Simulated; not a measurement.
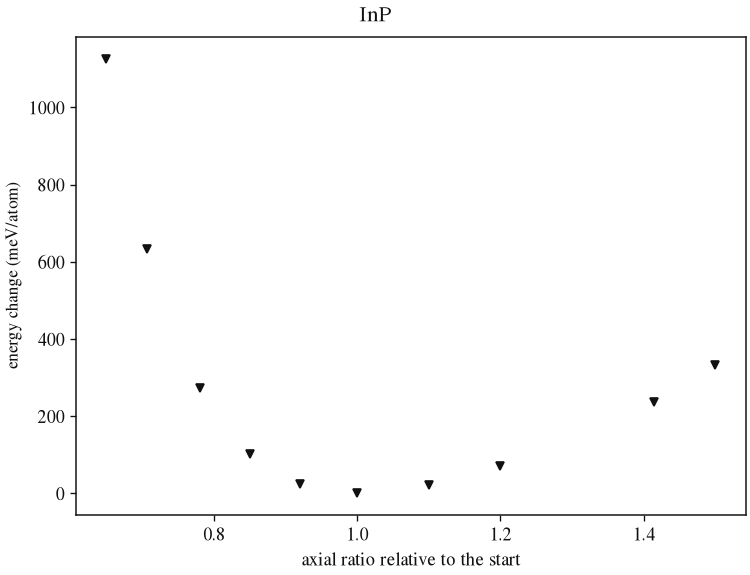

The figure shows the energy change against relative axial ratio for InP, space group Fm-3m (No. 225).

Starting cell:
```
CELL_PARAMETERS angstrom
0.00000 2.85500 2.85500
2.85500 0.00000 2.85500
2.85500 2.85500 0.00000
ATOMIC_POSITIONS crystal
In 0.00000 0.00000 0.00000
P 0.50000 0.50000 0.50000
```

Method: deformation of a crystal at fixed volume, lengths along the axis scaled against those across it, fractional coordinates fixed, by plane-wave density functional theory with PAW datasets, free energies less that of the undisturbed cell; scalar-relativistic. Level: PBEsol, no spin polarisation.

wave cutoff 420 eV; k mesh 16×16×16; occupations Gaussian; smearing width 0.15 eV; k shift (0, 0, 0) (mesh steps); start as given; path tetragonal; axis direction (0, 0, 1) (Cartesian unit vector).

The points at relative axial ratio 0.960, 1.050 and 1.300 are left out of the plot. What values does the calculation give there?

```json
{"axial ratio relative to the start": "0.960", "energy change (meV/atom)": "5"}
{"axial ratio relative to the start": "1.050", "energy change (meV/atom)": "6"}
{"axial ratio relative to the start": "1.300", "energy change (meV/atom)": "139"}
```

Note: reference crystal is not relaxed.

Cost: 13 of the runs behind this (PBEsol single point; inputs of 2 atoms) took 19 to 39 s of wall time each (median 31 s), on one thread of Intel Xeon at 2.5 GHz (Skylake/Cascade Lake). Launch command: `dft run input.yaml --threads 1 --pin off --max-ram 2560MiB --backend cpu --events-out ev --progress --plain --runs-dir out`. The hosts were shared with other jobs. The program was a development build.
